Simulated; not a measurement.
## Geometry relaxation of Sn16O33 (part 3 of 3)

The same run, continued: Sn16O33 (defect cell, 49 atoms in the cell); DFT PBE, scalar-relativistic, plane waves, PAW, no spin polarisation; cutoff 420 eV, 2×2×2 k-mesh, Gaussian smearing of 0.01 eV. The structure derives from a Materials Project entry. It belongs to a series of runs on one base structure; here: O interstitial, charge +0, atoms relaxed at the host's cell.

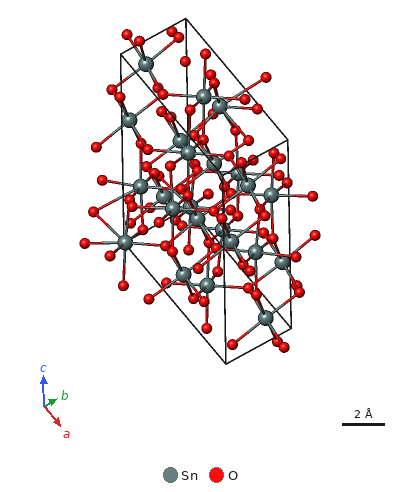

Fig. 1: The geometry at step 9 of the log (ball-and-stick view of the cell of the calculation, seen slightly off an axis; bonded neighbours outside the cell are drawn too).

The program's output, continued:
```
  k-point 3: bands = ["-12.3115", "-12.1771", "-12.1212", "-12.0232", "-12.0120", "-12.0060", "-11.9756", "-11.9613", "-11.8950", "-11.8752", "-11.8421", "-11.8365", "-11.8265", "-11.8076", "-11.7819", "-11.7631", "-11.7160", "-11.6394", "-11.5805", "-11.5494", "-11.4770", "-11.4297", "-11.4241", "-11.4018", "-11.3831", "-11.3681", "-11.3645", "-11.3563", "-11.3380", "-11.3358", "-11.3210", "-11.3179", "-11.3142", "-11.2864", "-11.2856", "-11.2700", "-11.2635", "-11.2611", "-11.2469", "-11.2399",
      "-11.2268", "-11.2249", "-11.2219", "-11.2120", "-11.2050", "-11.2049", "-11.1906", "-11.1882", "-11.1849", "-11.1823", "-11.1769", "-11.1741", "-11.1684", "-11.1466", "-11.1431", "-11.1236", "-11.1210", "-11.1144", "-11.1102", "-11.1066", "-11.1032", "-11.1014", "-11.0969", "-11.0904", "-11.0894", "-11.0863", "-11.0846", "-11.0791", "-11.0618", "-11.0591", "-11.0579", "-11.0561", "-11.0546", "-11.0539", "-11.0516", "-11.0480", "-11.0412", "-11.0278", "-11.0260", "-11.0208",
      "-9.9399", "-9.4715", "-9.1442", "-8.9949", "-8.9197", "-8.8726", "-8.7949", "-8.5963", "-8.4622", "-8.4456", "-8.4452", "-8.2812", "-8.1361", "-8.1202", "-8.0345", "-7.9046", "-7.8489", "-7.7960", "-7.5901", "-7.4578", "-7.2454", "-7.1348", "-7.0739", "-7.0161", "-6.9799", "-6.9670", "-6.9371", "-6.8841", "-6.7598", "-6.6606", "-6.6445", "-6.6182", "-5.8677", "0.7754", "1.1264", "1.4175", "1.4262", "1.9863", "2.0815", "2.1735",
      "2.2663", "2.3011", "2.4464", "2.5271", "2.5510", "2.8052", "2.8426", "2.9756", "3.3925", "3.5658", "3.6732", "3.6900", "4.0178", "4.3525", "4.4257", "4.6743", "4.7342", "4.7672", "4.8182", "4.8911", "4.9589", "4.9604", "5.0363", "5.0935", "5.1225", "5.1410", "5.1827", "5.2561", "5.2876", "5.4456", "5.5734", "5.7702", "5.8268", "5.8588", "5.9390", "6.0329", "6.0393", "6.0753", "6.1692", "6.1767",
      "6.2610", "6.3073", "6.3425", "6.3561", "6.4015", "6.4529", "6.6238", "6.6788", "6.7816", "6.7868", "6.8306", "6.9224", "6.9908", "7.0974", "7.1296", "7.1503", "7.2097", "7.2303", "7.2530", "7.4371", "7.5136", "7.5254", "7.5998", "7.6161", "7.6850", "7.7111", "7.7280", "7.7442", "7.7870", "7.8095", "7.8505", "7.8738", "7.9017", "7.9707", "7.9716", "8.0231", "8.0259", "8.0599", "8.0788", "8.0912",
      "8.1077", "8.1456", "8.1963", "8.1985", "8.2015", "8.2781", "8.3084", "8.3855", "8.4632", "8.7768", "9.3584", "10.5324", "11.6165", "13.0803", "13.0839", "13.2042", "13.2618", "13.3352", "13.3953", "13.4464", "13.5302", "13.6279", "14.4876", "14.4939", "14.5409", "14.5515", "14.8751", "15.2300", "15.5569", "15.9202", "16.1708", "16.2569", "16.3190", "16.4589", "16.5315", "16.7586", "16.8432", "16.8728", "16.8845", "17.3308",
      "17.5093", "17.6962", "17.7055", "18.1451", "18.2683", "18.2862", "18.5758", "18.6704", "18.7318", "18.7576", "18.7961", "18.8481", "18.9838", "19.1249", "19.1540", "19.1929", "19.2434", "19.2541", "19.3635", "19.5762"]
--- Relaxed structure (9 steps of the walk, 9 accepted, 0 SCFs on fresh bases) ---
  F+E_penalty+E_count = -115104.53162985 eV   max|allowed force component| = 1.032e-2 eV/Å
  atoms:
    - { symbol: Sn, position: [0.005190364740323361, 0.8773930178543854, 0.377797346885938] }
    - { symbol: Sn, position: [-0.003885686825221585, 0.12205112569568122, 0.624015408242068] }
    - { symbol: Sn, position: [0.005371734691515778, 0.37592019511642016, 0.8794515395750957] }
    - { symbol: Sn, position: [-0.003885686825221557, 0.6220989049327104, 0.12406318747909723] }
    - { symbol: Sn, position: [0.430776503521264, 0.839327988543543, 0.8414485149777211] }
    - { symbol: Sn, position: [0.5058515368519837, 0.12998748903623608, 0.1320166565453303] }
    - { symbol: Sn, position: [0.4961283607217848, 0.37210184559333126, 0.37402651512845353] }
    - { symbol: Sn, position: [0.5058515368519837, 0.6238348803066535, 0.6258640478157477] }
    - { symbol: Sn, position: [-0.0076749989166385105, 0.4931834832452151, 0.4951673714227273] }
    - { symbol: Sn, position: [-0.0076749989166385105, 0.7471576296606341, 0.7491415178381464] }
    - { symbol: Sn, position: [1.010275333372696, 0.0045782815208326505, 1.0066009850419126] }
    - { symbol: Sn, position: [1.010275333372696, 0.2536743483307833, 0.2556970518518633] }
    - { symbol: Sn, position: [0.4978797768364005, 0.498554394155979, 0.9997925447953925] }
    - { symbol: Sn, position: [0.49787977683640045, 0.7480872320410079, 0.24932538268042145] }
    - { symbol: Sn, position: [0.4979440669911393, -0.0021319677456712173, 0.5005960391283237] }
    - { symbol: Sn, position: [0.4979440669911393, 0.24734802786281568, 0.7500760347368106] }
    - { symbol: O, position: [0.013622590111852892, 0.7263149351433906, 0.5373076549684621] }
    - { symbol: O, position: [0.003968323039790084, 0.9727828504729534, 0.7797359920963617] }
    - { symbol: O, position: [0.03446276051085834, 0.23874893217391033, 0.04571382833694801] }
    - { symbol: O, position: [0.003968323039790098, 0.4742323309434284, 0.28118547256683657] }
    - { symbol: O, position: [0.46885606634510324, 0.7039722455555374, 0.014883820789565808] }
    - { symbol: O, position: [0.5023984521515401, 0.9724816536211699, 0.281045593272019] }
    - { symbol: O, position: [0.5021889895440552, 0.22225273068317652, 0.5299362588608787] }
    - { symbol: O, position: [0.50239845215154, 0.47135285887952105, 0.7799167985303701] }
    - { symbol: O, position: [0.03505710511025799, 0.0439923504749061, 0.24106475463535187] }
    - { symbol: O, position: [0.004714224745409487, 0.2795902132103858, 0.4766320598873852] }
    - { symbol: O, position: [0.014416994289659188, 0.5357586437041929, 0.7286583505854661] }
    - { symbol: O, position: [0.004714224745409501, 0.7780821648580242, 0.9751240115350236] }
    - { symbol: O, position: [0.4699534492903088, 0.013349291027194135, 0.7066041582631146] }
    - { symbol: O, position: [0.5030705847499135, 0.2792876370536507, 0.9747988613589194] }
    - { symbol: O, position: [0.502721523336576, 0.5282458548340587, 0.22447566850251727] }
    - { symbol: O, position: [0.5030705847499135, 0.7782717233909942, 0.47378294769626284] }
    - { symbol: O, position: [0.19220569092272016, 0.8432612810147083, 0.34482199860081936] }
    - { symbol: O, position: [0.19220569092272016, 0.09738369232190092, 0.5989444099080119] }
    - { symbol: O, position: [0.1921970730641263, 0.34244295146117776, 0.8455216873131137] }
    - { symbol: O, position: [0.1921970730641263, 0.5966753857510125, 0.09975412160294861] }
    - { symbol: O, position: [0.7133353862941536, 0.839340764516747, 0.8423680646820244] }
    - { symbol: O, position: [0.7133353862941536, 0.12096732161212922, 0.12399462177740664] }
    - { symbol: O, position: [0.6941156038284799, 0.3491842462048582, 0.35148333542229643] }
    - { symbol: O, position: [0.69411560382848, 0.5926322684061837, 0.5949313576236218] }
    - { symbol: O, position: [0.8052661363187652, 0.6554817502678489, 0.15416825071659243] }
    - { symbol: O, position: [0.8052661363187652, 0.9010978856021729, 0.3997843860509164] }
    - { symbol: O, position: [0.8053404529829085, 0.1525476388624867, 0.6572217022462714] }
    - { symbol: O, position: [0.8053404529829086, 0.3981187507366373, 0.9027928141204219] }
    - { symbol: O, position: [0.29932816878205815, 0.6386118492638373, 0.6402619147440002] }
    - { symbol: O, position: [0.29932816878205815, 0.9090662540380577, 0.9107163195182206] }
    - { symbol: O, position: [0.31255437234922734, 0.15407160078578375, 0.1557407951803493] }
    - { symbol: O, position: [0.31255437234922734, 0.406813577168878, 0.4084827715634436] }
    - { symbol: O, position: [0.7134845627075375, 0.9804194898085283, -0.016934927100990857] }
```

Trajectory as extended XYZ (Å, eV, eV/Å), 2 of the 9 frames kept, from step=1 to step=9:
```
49
Lattice="-4.8272 -4.8272 -6.4763 4.8272 -4.8272 6.4763 -4.8272 4.8272 6.4763" Properties=species:S:1:pos:R:3:forces:R:3 step=1 energy=-115100.89836
Sn    2.4136   -2.4136    8.0954   -0.2129   0.0581   0.0000
Sn   -2.4136    2.4136    4.8572   -0.0535  -0.0358   0.0355
Sn   -2.4136    2.4136    8.0954   -0.0974  -0.1082   0.0000
Sn    2.4136   -2.4136    4.8572   -0.0535  -0.0358  -0.0355
Sn   -2.4136   -2.4136    8.0954    6.1317   3.1510   0.0000
Sn   -2.4136   -2.4136   -1.6191    0.2519   0.5459   0.7451
Sn   -2.4136   -2.4136    1.6191    0.0575  -0.0549   0.0000
Sn   -2.4136   -2.4136    4.8572    0.2519   0.5459  -0.7451
Sn    0.0000    0.0000    6.4763    0.0219   0.0097   0.0691
Sn    0.0000    0.0000    9.7145    0.0219   0.0097  -0.0691
Sn   -9.6544    0.0000    0.0000   -0.3754  -1.1070  -0.4114
Sn   -4.8272   -4.8272   -3.2382   -0.3754  -1.1070   0.4114
Sn   -4.8272    0.0000    6.4763    0.2039  -0.0253   0.4905
Sn    0.0000   -4.8272    3.2382    0.2039  -0.0253  -0.4905
Sn   -4.8272    0.0000    0.0000    0.1153  -0.0609   0.0990
Sn   -4.8272    0.0000    3.2382    0.1153  -0.0609  -0.0990
O     0.9337   -0.9337    8.0954   -0.0007  -0.0080   0.0000
O     0.9337   -0.9337   11.3335    0.0160   0.0561   0.0425
O     0.9337   -0.9337    1.6191   -0.0353  -0.2747   0.0000
O     0.9337   -0.9337    4.8572    0.0160   0.0561  -0.0425
O     0.9337   -5.7609    1.6191   -0.0956   2.8046   0.0000
O     0.9337   -5.7609    4.8572   -0.0098  -0.0290   0.0015
O    -3.8935   -0.9337    1.6191    0.0086  -0.0262   0.0000
O    -3.8935   -0.9337    4.8572   -0.0098  -0.0290  -0.0015
O    -0.9337    0.9337    1.6191   -6.2336  -2.5130   0.0000
O    -0.9337    0.9337    4.8572    0.0367   0.0123  -0.1098
O    -0.9337    0.9337    8.0954    0.0198  -0.0036   0.0000
O    -0.9337    0.9337   11.3335    0.0367   0.0123   0.1098
O    -5.7609    0.9337    1.6191   -0.0576  -0.0118   0.0000
O    -5.7609    0.9337    4.8572   -0.1882   0.0763  -0.1683
O    -0.9337   -3.8935    1.6191   -0.2262   0.1823   0.0000
O    -0.9337   -3.8935    4.8572   -0.1882   0.0763   0.1683
O     1.4799   -3.3473    6.4763   -0.0355  -0.0094  -0.0382
O    -3.3473    1.4799    3.2382   -0.0355  -0.0094   0.0382
O    -3.3473    1.4799    6.4763    0.0544   0.0883  -0.1165
O     1.4799   -3.3473    3.2382    0.0544   0.0883   0.1165
O    -3.3473   -3.3473    6.4763   -0.2912  -0.9526  -3.2132
O    -3.3473   -3.3473   -3.2382   -0.2912  -0.9526   3.2132
O    -3.3473   -3.3473    0.0000   -0.0321  -0.0257  -0.0555
O    -3.3473   -3.3473    3.2382   -0.0321  -0.0257   0.0555
O    -1.4799   -6.3071    0.0000   -0.0103  -0.0701  -0.0372
O    -1.4799   -6.3071    3.2382   -0.0103  -0.0701   0.0372
O    -6.3071   -1.4799    0.0000    0.0197   0.0604  -0.0104
O    -6.3071   -1.4799    3.2382    0.0197   0.0604   0.0104
O    -1.4799   -1.4799    6.4763   -0.0724  -0.1334  -0.0866
O    -1.4799   -1.4799    9.7145   -0.0724  -0.1334   0.0866
O    -1.4799   -1.4799    0.0000    0.0256   0.0544  -0.0420
O    -1.4799   -1.4799    3.2382    0.0256   0.0544   0.0420
O     0.7241   -7.9649    1.6191    1.3881  -0.1040   0.0000
49
Lattice="-4.8272 -4.8272 -6.4763 4.8272 -4.8272 6.4763 -4.8272 4.8272 6.4763" Properties=species:S:1:pos:R:3:forces:R:3 step=9 energy=-115104.53163
Sn    2.3866   -2.4367    8.0954   -0.0086  -0.0011   0.0000
Sn   -2.4043    2.4418    4.8569   -0.0028   0.0003   0.0041
Sn   -2.4566    2.4047    8.0954    0.0052  -0.0023   0.0000
Sn    2.4229   -2.3854    4.8575   -0.0028   0.0003  -0.0041
Sn   -2.0897   -2.0692    8.0954    0.0103  -0.0013   0.0000
Sn   -2.4516   -2.4320   -1.5792    0.0007  -0.0031   0.0013
Sn   -2.4042   -2.3856    1.6191   -0.0090  -0.0010   0.0000
Sn   -2.4516   -2.4320    4.8174    0.0007  -0.0031  -0.0013
Sn    0.0275    0.0466    6.4506   -0.0037  -0.0051   0.0032
Sn    0.0275    0.0466    9.7402   -0.0037  -0.0051  -0.0032
Sn   -9.7137   -0.0398    0.0059    0.0073   0.0061   0.0043
Sn   -4.8866   -4.8670   -3.2440    0.0073   0.0061  -0.0043
Sn   -4.8229    0.0162    6.4793   -0.0023   0.0008  -0.0039
Sn    0.0043   -4.8110    3.2351   -0.0023   0.0008   0.0039
Sn   -4.8304    0.0231    0.0034   -0.0015   0.0038   0.0031
Sn   -4.8304    0.0231    3.2348   -0.0015   0.0038  -0.0031
O     0.8466   -0.9781    8.0954   -0.0037  -0.0036   0.0000
O     0.9127   -0.9510   11.3241   -0.0002   0.0001  -0.0007
O     0.7655   -1.0982    1.6191    0.0057  -0.0038   0.0000
O     0.9127   -0.9510    4.8666   -0.0002   0.0001   0.0007
O     1.0631   -5.5896    1.6191   -0.0035  -0.0018   0.0000
O     0.9125   -5.7629    4.8645    0.0003  -0.0018  -0.0014
O    -3.9094   -0.9389    1.6191    0.0003  -0.0003   0.0000
O    -3.9147   -0.9357    4.8499    0.0003  -0.0018   0.0014
O    -1.1205    0.7821    1.6191   -0.0020   0.0033   0.0000
O    -0.9739    0.9284    4.8670   -0.0003  -0.0002   0.0024
O    -1.0008    0.8616    8.0954   -0.0012   0.0021   0.0000
O    -0.9739    0.9284   11.3238   -0.0003  -0.0002  -0.0024
O    -5.6150    1.0779    1.6191    0.0019   0.0057   0.0000
O    -5.7858    0.9289    4.8638    0.0008  -0.0020   0.0016
O    -0.9604   -3.8931    1.6191    0.0013   0.0013   0.0000
O    -0.9586   -3.8982    4.8506    0.0008  -0.0020  -0.0016
O     1.4782   -3.3339    6.4496    0.0022   0.0016  -0.0012
O    -3.3489    1.4933    3.2649    0.0022   0.0016   0.0012
O    -3.3562    1.5007    6.4489    0.0002  -0.0013  -0.0008
O     1.4710   -3.3265    3.2656    0.0002  -0.0013   0.0008
O    -3.4580   -3.4288    6.2715    0.0032  -0.0020  -0.0004
O    -3.4580   -3.4288   -3.0333    0.0032  -0.0020   0.0004
O    -3.3617   -3.3395    0.0424    0.0038   0.0026  -0.0071
O    -3.3617   -3.3395    3.1957    0.0038   0.0026   0.0071
O    -1.4672   -6.3071    0.0284    0.0011   0.0020   0.0047
O    -1.4672   -6.3071    3.2098    0.0011   0.0020  -0.0047
O    -6.3237   -1.4514    0.0287   -0.0019   0.0013   0.0016
O    -6.3237   -1.4514    3.2095   -0.0019   0.0013  -0.0016
O    -1.4529   -1.4369    6.3438   -0.0038  -0.0033   0.0082
O    -1.4529   -1.4369    9.8469   -0.0038  -0.0033  -0.0082
O    -1.5168   -1.5007   -0.0178   -0.0009  -0.0001   0.0047
O    -1.5168   -1.5007    3.2559   -0.0009  -0.0001  -0.0047
O     1.3703   -8.2585    1.6191   -0.0012   0.0030   0.0000
```

Results in brief:

| quantity | value |
| --- | --- |
| outcome | converged |
| electrons treated | 422 |
| free energy | −115104.5316 eV |
| Fermi energy | 9.950 eV |
| gap on the k-point mesh | 1.17 eV |
| final volume | 603.64 Å³ |
| largest force (length of the vector) at the end | 0.010 eV/Å |
| hardware | 4 threads of Intel Xeon (Granite Rapids), 64 GiB of memory available, shared host |
| wall time | 3.1 min (CPU time 12 min) |
| peak memory | 3.1 GiB |
